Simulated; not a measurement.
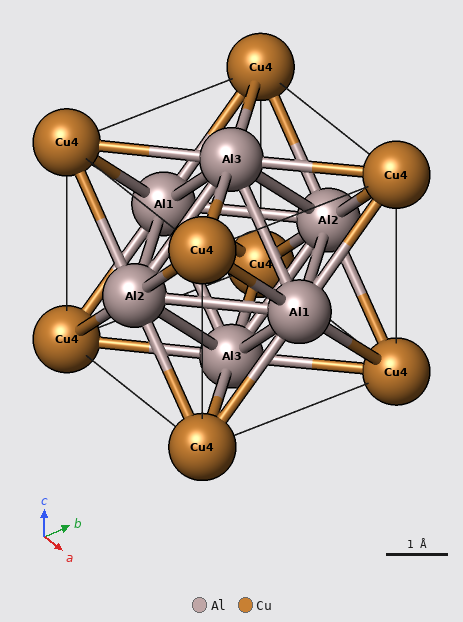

Fig. 1: The structure (ball-and-stick view of the cell of the calculation, seen at an oblique angle; atoms are numbered from 1 in the order of the input). Near neighbours in the crystal (not all of them lie inside the picture): Al has 8 Al at 2.75 Å and 4 Cu at 2.74 to 2.76 Å; Cu has 12 Al at 2.74 to 2.76 Å.

## Al$_{3}$Cu: one change and its effect

System: Al$_{3}$Cu (P4mm, 4 atoms in the cell).
Method of run A: DFT, PBEsol, plane waves, PAW, Ueff = 5 eV on Cu d, no spin polarisation.

The structure derives from a Materials Project entry. Text and figures count atoms from 1; the logs count them from 0 in places.

Input file, run A:
```yaml
crystal:
  lattice:
    - [3.892353778, 0.0, 0.0]
    - [0.0, 3.892353778, 0.0]
    - [0.0, 0.0, 3.892353778]
  atoms:
    - { symbol: Al, position: [0.0, 0.5, 0.5] }
    - { symbol: Al, position: [0.5, 0.0, 0.5] }
    - { symbol: Al, position: [0.5, 0.5, 0.0] }
    - { symbol: Cu, position: [0.0, 0.0, 0.004290463] }
basis:
  ecutwfc: 420
kpoints:
  mp_grid: { grid: [12, 12, 12] }
hamiltonian:
  xc: pbesol
  hubbard: { sites: [{ species: Cu, l: d, u_eff: 5.0 }], double_counting: fll }
scf:
  occupations: { method: gaussian, width: 0.15 }
output:
  forces: true
  eigenvalues: true
  stress: true
```

Command:
```bash
dft run input.yaml --threads 1 --pin off --max-ram 2560MiB --backend cpu --events-out ev --progress --plain --runs-dir out
```

Hardware: 1 thread of AMD EPYC (Zen 5), 32 GiB of memory available, shared host.

Output, shortened to warnings, some set-up lines, iterations and results (run A):
```
Basis set: ecut = 420 eV, 1189 PW (Γ), exchange–correlation on 54×54×54 points (8 copies of the dense FFT grid, shifted against one another)
Symmetry: 8 space group operations
k-points: 196 of 1728 (time reversal used)
Initial density: superposition of atomic densities (chi_scale 0.1, normalization cell, long waves kept (reshape's long-wave potential 0.00 eV rms))
[...]
SCF iter   1: F=—  HF=-8164.158986 eV  |F-HF|=—  |Δ(HF+E_count)|=         —  Δρ=1.95e-1  dr2=1.76e1  ethr=3.10e-3  ⟨swp⟩=5.9  Hψ=18449  notcnv=0
SCF iter   2: F=—  HF=-8164.706672 eV  |F-HF|=—  |Δ(HF+E_count)|=   5.48e-1  Δρ=1.50e-1  dr2=6.32e0  ethr=3.10e-3  ⟨swp⟩=3.3  Hψ=11348  notcnv=0  defer=10
SCF iter   3: F=—  HF=-8161.998737 eV  |F-HF|=—  |Δ(HF+E_count)|=    2.71e0  Δρ=1.90e-2  dr2=1.69e-1  ethr=3.10e-3  ⟨swp⟩=3.0  Hψ=10388  notcnv=0  defer=26
SCF iter   4: F=—  HF=-8161.936817 eV  |F-HF|=—  |Δ(HF+E_count)|=   6.19e-2  Δρ=1.07e-2  dr2=7.93e-2  ethr=6.04e-4  ⟨swp⟩=2.0  Hψ=7454  notcnv=0  defer=24
SCF iter   5: F=—  HF=-8161.941736 eV  |F-HF|=—  |Δ(HF+E_count)|=   4.92e-3  Δρ=1.48e-2  dr2=9.28e-2  ethr=2.83e-4  ⟨swp⟩=2.0  Hψ=6399  notcnv=0  defer=24
SCF iter   6: F=—  HF=-8161.928319 eV  |F-HF|=—  |Δ(HF+E_count)|=   1.34e-2  Δρ=6.63e-3  dr2=2.01e-2  ethr=2.83e-4  ⟨swp⟩=1.0  Hψ=4674  notcnv=0  defer=24
SCF iter   7: F=—  HF=-8161.925311 eV  |F-HF|=—  |Δ(HF+E_count)|=   3.01e-3  Δρ=2.75e-3  dr2=3.66e-3  ethr=7.18e-5  ⟨swp⟩=1.3  Hψ=3762  notcnv=0  defer=24
SCF iter   8: F=—  HF=-8161.924698 eV  |F-HF|=—  |Δ(HF+E_count)|=   6.13e-4  Δρ=4.43e-4  dr2=9.64e-5  ethr=1.31e-5  ⟨swp⟩=2.4  Hψ=5077  notcnv=0  defer=24
SCF iter   9: F=—  HF=-8161.924682 eV  |F-HF|=—  |Δ(HF+E_count)|=   1.55e-5  Δρ=8.30e-5  dr2=3.19e-6  ethr=3.44e-7  ⟨swp⟩=2.1  Hψ=5151  notcnv=0  defer=24
SCF iter  10: F=-8161.924682 eV  HF=-8161.924682 eV  |F-HF|=2.57e-9  |Δ(HF+E_count)|=   5.64e-7  Δρ=3.56e-6  dr2=7.80e-9  ethr=3.57e-10  ⟨swp⟩=4.1  Hψ=15207  notcnv=0
SCF 1 converged in 10 iterations: F = -8161.924682 eV  dr2 = 7.80e-9
SCF converged after 10 iterations
Free energy (F): -8161.924682 eV
Harris-Foulkes:  -8161.924682 eV  (|F-HF|=2.57e-9)
Internal energy: -8161.912328 eV  (E = F + TS)
E sigma→0 (E₀):  -8161.918505 eV
Entropy (-TS):   -0.012353 eV (-3.088 meV/atom)
Fermi energy:    10.135035 eV
--- Per-component energies (eV) ---
  E_band       = -456.265027
  E_kinetic    = 372.040971
  E_local      = -6032.843613  (includes V_loc(G=0)·N_el)
  E_nonlocal   = 427.927351
  E_hartree    = 2736.268686
  E_xc         = -207.899284
  E_vxc        = -203.727024  (∫ρ·V_xc dr)
  E_hubbard    = 0.530892  (on-site DFT+U / exact-exchange correction)
  E_vhub       = -23.395457  (the Hubbard potential's part of the band-sum identity)
  E_paw        = -2995.211154  (= ΣΔE_a)
  E_vpaw       = -468.802029  (= ΣTr[D̂ρ^β])
  E_aug_tail   = 0.000263  (compensation charges beyond the density's cutoff)
  E_ewald      = -2462.990061
  E_core_change = 0.263619  (= ΣΔE_core)
  E_smearing   = -0.012353  (= −TS)
  E_closure    = -0.000000  (closes the sum)
  Σ components = -8161.924682   (vs F -8161.924682, Δ=0.00e0)
--- Forces (eV/Å), atoms counted from 1 ---
  atom   1  Al     0.00000000     0.00000000     0.01899201
  atom   2  Al     0.00000000     0.00000000     0.01899201
  atom   3  Al     0.00000000     0.00000000    -0.00641730
  atom   4  Cu    -0.00000000     0.00000000    -0.03156858
  max |Σ_I F_I| component: 1.87e-6 eV/Å
--- Stress (GPa, compression-positive) ---
        1.151756       0.000000      -0.000000
        0.000000       1.151756       0.000000
       -0.000000       0.000000       1.154697
  P = ⅓ Tr σ = 1.1527 GPa (11.527 kbar)
Occupation matrices written to [file]
```

The input of run B differs as follows (lines with − go, lines with + come):
```diff
-  hubbard: { sites: [{ species: Cu, l: d, u_eff: 5.0 }], double_counting: fll }
```

Predict how the results change.

The total energies belong to different models, so their difference says nothing on which is more stable or more accurate. The pressure goes from 1.15 to −0.01 GPa. The SCF takes 6 iterations against 10. On the same kind of shared host run B took about 0.49 times as long. The two runs start from different initial densities, which also moves the count.

Output, shortened to warnings, some set-up lines, iterations and results (run B):
```
Basis set: ecut = 420 eV, 1189 PW (Γ), exchange–correlation on 54×54×54 points (8 copies of the dense FFT grid, shifted against one another)
Symmetry: 8 space group operations
k-points: 196 of 1728 (time reversal used)
Initial density: superposition of atomic densities (neutral atoms: chi_scale 0, normalization atom), corrected by the library's trained network
[...]
SCF iter   1: F=—  HF=-8162.556414 eV  |F-HF|=—  |Δ(HF+E_count)|=         —  Δρ=4.97e-3  dr2=6.62e-3  ethr=1.77e-3  ⟨swp⟩=5.8  Hψ=18627  notcnv=0
SCF iter   2: F=—  HF=-8162.554468 eV  |F-HF|=—  |Δ(HF+E_count)|=   1.95e-3  Δρ=1.07e-3  dr2=1.43e-3  ethr=2.36e-5  ⟨swp⟩=2.6  Hψ=7970  notcnv=0
SCF iter   3: F=—  HF=-8162.554256 eV  |F-HF|=—  |Δ(HF+E_count)|=   2.12e-4  Δρ=7.66e-4  dr2=5.11e-4  ethr=5.12e-6  ⟨swp⟩=1.0  Hψ=3504  notcnv=0
SCF iter   4: F=—  HF=-8162.554114 eV  |F-HF|=—  |Δ(HF+E_count)|=   1.42e-4  Δρ=9.58e-5  dr2=1.15e-5  ethr=1.82e-6  ⟨swp⟩=2.1  Hψ=5304  notcnv=0
SCF iter   5: F=—  HF=-8162.554092 eV  |F-HF|=—  |Δ(HF+E_count)|=   2.14e-5  Δρ=1.95e-5  dr2=5.59e-7  ethr=4.11e-8  ⟨swp⟩=2.3  Hψ=5260  notcnv=0
SCF iter   6: F=-8162.554092 eV  HF=-8162.554092 eV  |F-HF|=3.96e-9  |Δ(HF+E_count)|=   9.26e-8  Δρ=3.63e-6  dr2=6.75e-9  ethr=3.57e-10  ⟨swp⟩=5.5  Hψ=16107  notcnv=0
SCF 1 converged in 6 iterations: F = -8162.554092 eV  dr2 = 6.75e-9
SCF converged after 6 iterations
Free energy (F): -8162.554092 eV
Harris-Foulkes:  -8162.554092 eV  (|F-HF|=3.96e-9)
Internal energy: -8162.540930 eV  (E = F + TS)
E sigma→0 (E₀):  -8162.547511 eV
Entropy (-TS):   -0.013162 eV (-3.291 meV/atom)
Fermi energy:    10.210062 eV
--- Per-component energies (eV) ---
  E_band       = -447.190940
  E_kinetic    = 370.622533
  E_local      = -6011.133383  (includes V_loc(G=0)·N_el)
  E_nonlocal   = 421.089712
  E_hartree    = 2717.332582
  E_xc         = -208.253865
  E_vxc        = -204.189312  (∫ρ·V_xc dr)
  E_paw        = -2989.472331  (= ΣΔE_a)
  E_vpaw       = -458.249919  (= ΣTr[D̂ρ^β])
  E_aug_tail   = 0.000262  (compensation charges beyond the density's cutoff)
  E_ewald      = -2462.990061
  E_core_change = 0.263619  (= ΣΔE_core)
  E_smearing   = -0.013162  (= −TS)
  E_closure    = 0.000000  (closes the sum)
  Σ components = -8162.554092   (vs F -8162.554092, Δ=0.00e0)
--- Forces (eV/Å), atoms counted from 1 ---
  atom   1  Al     0.00000000     0.00000000     0.01821183
  atom   2  Al     0.00000000     0.00000000     0.01821183
  atom   3  Al     0.00000000     0.00000000    -0.00537420
  atom   4  Cu    -0.00000000     0.00000000    -0.03104854
  max |Σ_I F_I| component: 9.13e-7 eV/Å
--- Stress (GPa, compression-positive) ---
       -0.008017       0.000000      -0.000000
        0.000000      -0.008017       0.000000
       -0.000000       0.000000      -0.004465
  P = ⅓ Tr σ = -0.0068 GPa (-0.068 kbar)
```

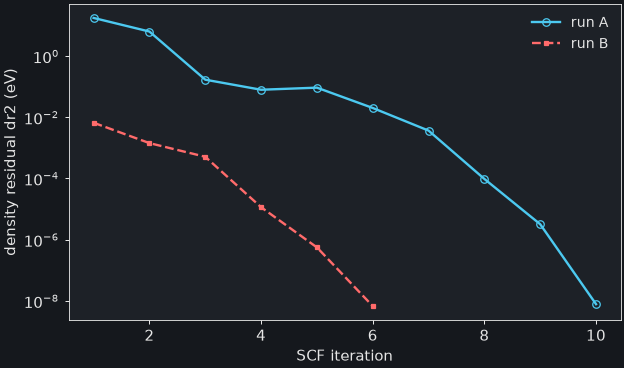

Fig. 2: Convergence of the two runs: density residual dr2 against the SCF iteration. Run A takes 10 iterations in all, and run B takes 6.

The two runs side by side:

```csv
quantity,run A,run B
outcome,converged,converged
free energy per atom (eV),−2040.4812,−2040.6385
"energy per atom, smearing taken to zero (eV)",−2040.4796,−2040.6369
gap on the mesh (eV),0.00,0.00
pressure (GPa),1.15,−0.01
largest force (eV/Å),0.032,0.031
SCF iterations,10,6
irreducible k-points,196,196
plane waves at Γ,1189,1189
wall time (shared host),12 s,6 s
```
